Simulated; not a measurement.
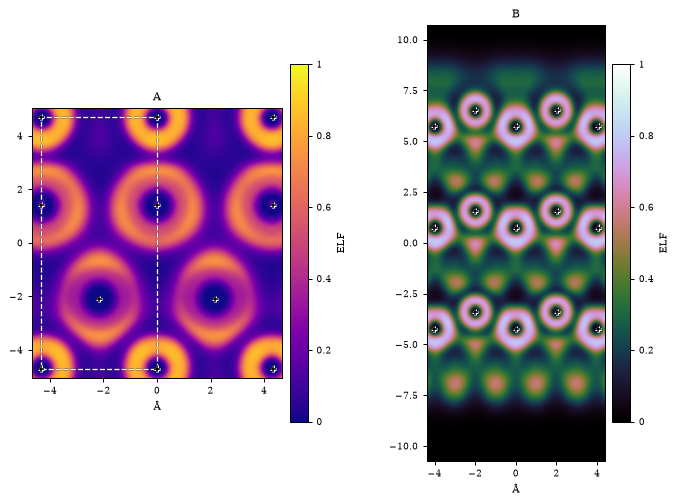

The ELF of 2 systems, each on a plane through atoms (crosses mark nuclei in the plane).

Level of theory: DFT LDA, scalar-relativistic, plane waves, PAW.

System 1: WC (slab), the (11̄0) plane of the calculation cell, a cut from vacuum to vacuum. 

```xyz
12
Lattice="2.8125 0.0000 0.0000 0.0000 2.8836 0.0000 0.0000 0.0000 28.3187" Properties=species:S:1:pos:R:3 pbc="T T T"
C     1.4062    0.0000    7.7052
W     0.0000    1.4418    8.2974
C     1.4062    1.4418    9.9976
W     0.0000    0.0000   10.8149
C     1.4062    0.0000   12.4834
W     0.0000    1.4418   13.3135
C     1.4062    1.4418   14.9797
W     0.0000    0.0000   15.8089
C     1.4062    0.0000   17.4735
W     0.0000    1.4418   18.3063
C     1.4062    1.4418   19.9777
W     0.0000    0.0000   20.7542
```

System 2: LaSbTe, the (010) plane of the conventional cell. Space group P4/nmm; a structure from a database of computed crystals, not necessarily the ambient phase.

```
La Sb Te
1.0
     4.33056    0.00000    0.00000
     0.00000    4.33056    0.00000
     0.00000    0.00000    9.39451
La Sb Te
2 2 2
Cartesian
  0.0000 2.1653 6.7843
  2.1653 0.0000 2.6102
  0.0000 0.0000 0.0000
  2.1653 2.1653 0.0000
  0.0000 2.1653 3.4919
  2.1653 0.0000 5.9026
```

Which map belongs to which system?

Answer. Panel A is system 2, LaSbTe: the plane holds La, Sb and Te. La–Sb (3.39 Å): the ELF peaks at about 0.60 in the valence shell of Sb, 1.4 Å from its nucleus, and drops to about 0.15 between the two atoms. Panel B is system 1, WC: the plane holds C and W. W–C (2.16 Å): the ELF peaks at about 0.80 in the valence shell of C, 0.7 Å from its nucleus, and is about 0.30 at the midpoint.

Wall times: LDA cell relaxation (6 atoms), 2.1 min on 2 threads; LDA relaxation (12 atoms), 7.5 min on one thread. They ran on Intel Xeon at 2.7 GHz. Launch command of the longer: `dft run input.yaml --threads 1 --pin off --max-ram 2560MiB --backend cpu --events-out ev --progress --plain --runs-dir out`. The times give a sense of scale, and aren't a controlled comparison. The hosts were shared, and the program was a development build.
